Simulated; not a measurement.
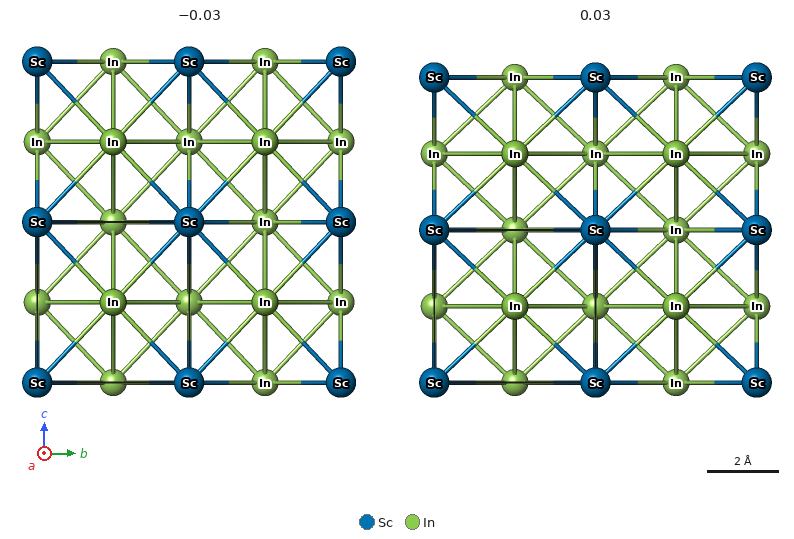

A crystal of ScIn3 (set up in Pm-3m), under biaxial strain in the a–b plane (c relaxed, atoms fixed by symmetry), with energies (extrapolated to zero smearing) counted from the relaxed crystal, which is the row at zero. The picture shows the first and the last member. Style: ball-and-stick. Shown: the cell of the calculation, repeated 1 × 2 × 2 with one cell outlined, along the a axis.

Computed with an electronic-structure code: DFT PBEsol, scalar-relativistic, plane waves, PAW. Settings: plane-wave cutoff 420 eV; k-point mesh 12 × 12 × 12; occupations gaussian; smearing width 0.1 eV; no spin polarisation; force threshold 0.008 eV/Å.

```
strain  energy (meV/atom)  a (Å)  c (Å)
 −0.03              16.52  4.318  4.565
 −0.02               7.17  4.363  4.518
 −0.01               1.63  4.407  4.481
   0.0               0.00  4.452  4.452
  0.01               1.89  4.496  4.414
  0.02                  ?      ?      ?
  0.03              13.92  4.585  4.339
```

Fill in the missing row.

Answer. A parabola through three neighbouring rows (0.0, 0.01, 0.03) gives, with Lagrange weights, (−0.3333)(0.00) + (1.0000)(1.89) + (0.3333)(13.92) = 6.53 meV/atom. The calculation gives 6.73 meV/atom (a = 4.541 Å, c = 4.376 Å). The estimate is 0.20 meV/atom too low. From the first member to the last: In–Sc 3.053 → 3.242 Å, In–In 3.053 → 3.242 Å, In–In 3.142 → 3.156 Å.

The whole series:

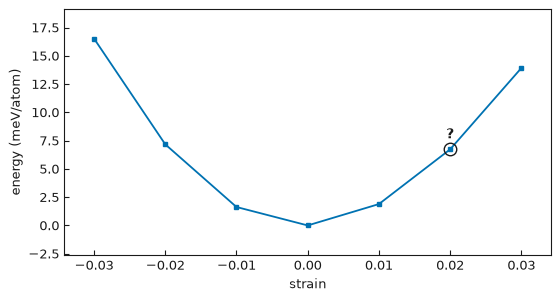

Each member starts from this one structure; whether another phase lies lower wasn't checked.

Wall times with 4 atoms in the input, where recorded: PBEsol single point, 5.8 s; PBEsol cell relaxation (6 runs), 48 to 55 s each. They ran on one thread of Intel Xeon 6975P-C (Granite Rapids). Launch command: `dft run input.yaml --threads 1 --pin off --max-ram 2560MiB --backend cpu --events-out ev --progress --plain --runs-dir out`. The times give a sense of scale, and aren't a controlled comparison. The hosts were shared, so the times are rough. The program was a development build.
